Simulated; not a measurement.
# AlNi₂: what the electrons do

Space group P-3m1; the calculation finds a residual pressure of about 7 GPa at this fixed cell; computed without spin polarisation. The cell comes from a database of computed structures, not from a measurement.

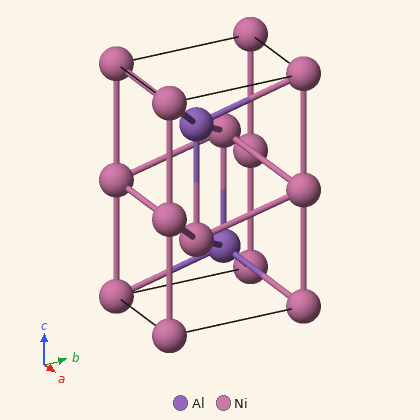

The conventional cell.

```
Al Ni
1.0
     3.97400    0.00000    0.00000
    -1.98700    3.44159    0.00000
     0.00000    0.00000    4.90426
Al Ni
2 4
Direct
  0.33333 0.66667 0.18987
  0.66667 0.33333 0.81013
  0.33333 0.66667 0.68511
  0.66667 0.33333 0.31489
  0.00000 0.00000 0.50000
  0.00000 0.00000 0.00000
```

The calculation used an electronic-structure code, DFT PBE, scalar-relativistic, plane waves, PAW.

Core electrons are frozen (PAW), so the maps are meaningful between the atoms, not at the nuclei.

## 1. Bonding charge

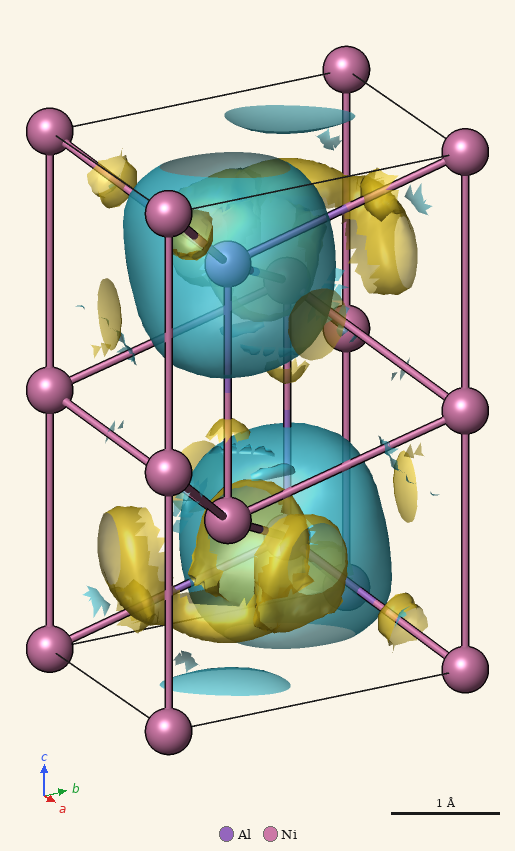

Deformation density (self-consistent density less superposed neutral spherical atoms): yellow surfaces at +0.015 and cyan ones at −0.015 e/Å³, in the conventional cell seen slightly off an axis (the regions close to the nuclei are left out). Cores are masked to 0.8 Å (Al) and 0.8 Å (Ni).

Read the map: where is density gained and where lost?

Al–Ni (2.37 Å): Δρ is +0.02 e/Å³ at the midpoint.
Ni–Ni (2.45 Å): Δρ is +0.014 e/Å³ at the midpoint.
Al–Al (2.96 Å): Δρ is about zero at the midpoint.
Over the whole cell, outside the masked cores, the largest gain lies at the edge of the masked core of Ni, and the largest loss lies at the edge of the masked core of Al.
The rearranged charge, half the integral of |Δρ|, is about 0.09 e an atom.
Bader charges: Al +1.85 and Ni −1.19 to −0.26 e. Among metals such charges hang on how the charge between the atoms is shared out.

## 2. Change of volume

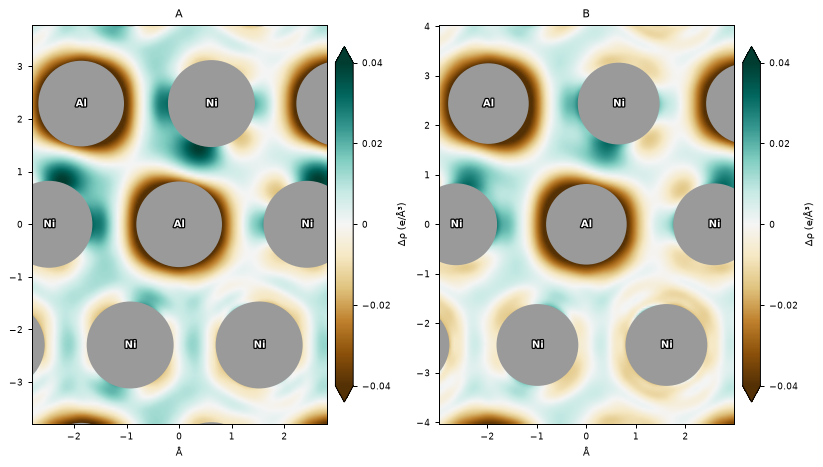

AlNi₂: deformation density on the (110) plane of the conventional cell at two volumes, with the same fractional coordinates and one colour scale. Grey discs cover the cores.

How do the two volumes compare, and how does the bonding charge respond?

B is the larger cell: B has 120 % of the volume of A.
- From A to B, Al–Ni goes from 2.37 to 2.52 Å, and Δρ at its midpoint from +0.02 to +0.016 e/Å³.
- From A to B, Ni–Ni goes from 2.45 to 2.61 Å, and Δρ at its midpoint from +0.014 to +0.006 e/Å³.
- The pressure is 7 GPa in A and −18 GPa in B.
- The rearranged charge is 0.09 e an atom in A and 0.10 e in B.

## 3. Moving an atom

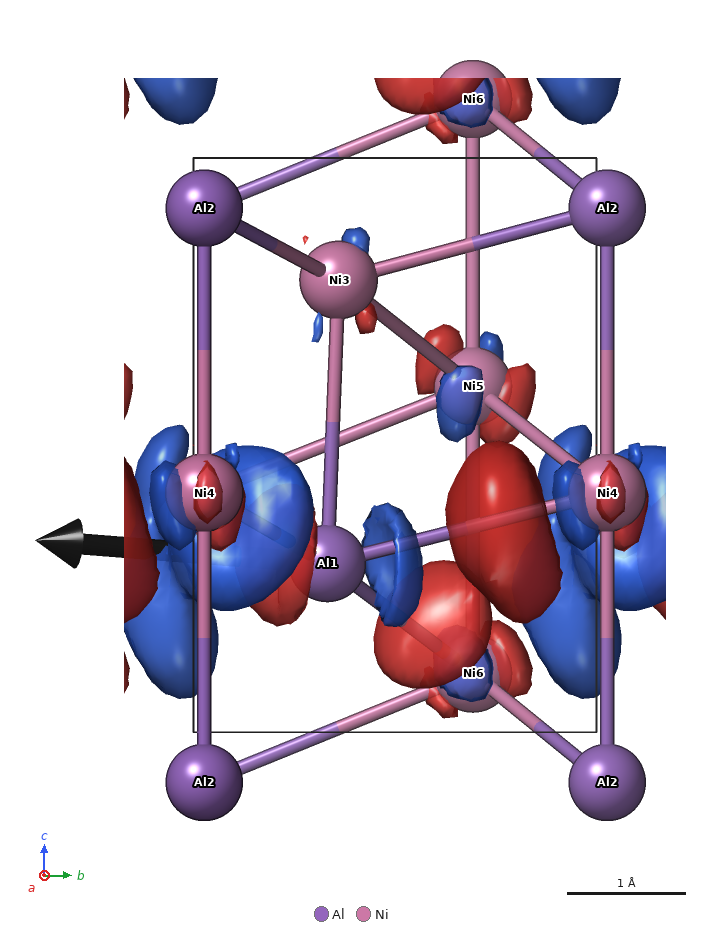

*Al1 was moved by 0.10 Å roughly along [0 −1 0] in the axes of the cell drawn (arrow, not to scale). Change of the density less the rigid motion of the neutral atom's own density: blue surfaces at +0.005 and red ones at −0.005 e/Å³, in the cell of the calculation (origin moved) seen along the a axis.*

Describe the electronic response.

About 0.06 e is rearranged in the cell. Outside the cores the largest gain lies at the edge of the masked core of Ni, and the largest loss lies there too, on other sides.

How much does the computed force on the atom change?

The force on it changes by 1.02 eV/Å along the move, against it: a stiffness of about 10 eV/Å² for this sublattice shift.

## 4. Putting it together

The two pressures give a mean stiffness −ΔP/Δln V of about 137 GPa over this range, with the atoms held at their fractional positions.

Run times: 30 s (base cell), 30 s (scaled cell) and 74 s (moved atom), on 2 threads of Intel(R) Xeon(R) 6975P-C (Granite Rapids) (shared host).
